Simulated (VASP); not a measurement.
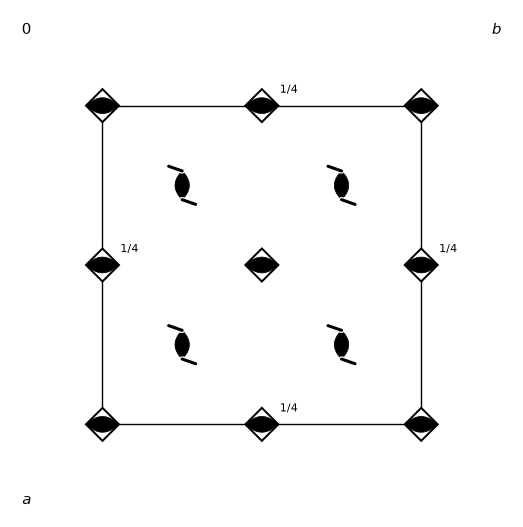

Symmetry elements of a space group, projected down c, computed from the operations of a computed or model structure of composition BPO4.

Symbols follow the International Tables: origin at the upper left, the third axis towards the viewer; heavy, dashed, dotted, dash-dotted and dash-dot-dot lines are mirror, in-plane glide, out-of-plane glide, diagonal (n; with arrows d) and double (e) glide planes seen edge on; arrows at the rim are 2 (full head) and 2₁ (half head) axes in the plane; the corner sign is a plane parallel to the page; fractions are heights. Handed screw axes carry their printed symbol instead of tails.

**Which space group is it?**

No. 82, I-4; body-centred tetragonal, point group -4, 8 general positions a cell.

**List the elements shown.**

−4 axes along c at (0, 0; inversion point at height 0), (0, 1/2; inversion point at height 1/4), (1/2, 0; inversion point at height 1/4), (1/2, 1/2; inversion point at height 0); 2₁ axes along c at (1/4, 1/4), (1/4, 3/4), (3/4, 1/4), (3/4, 3/4). Heights repeat every half period; positions are (a, b) fractions, modulo 1.

The RPBE+D3 cell relaxation behind this (6 atoms in its input) took 28 min of wall time on one MPI rank of AMD EPYC 7R43 (Zen 3). Command: `mpirun -np 1 vasp_std > vasp.out`. The host was shared with other jobs, which can slow a run.
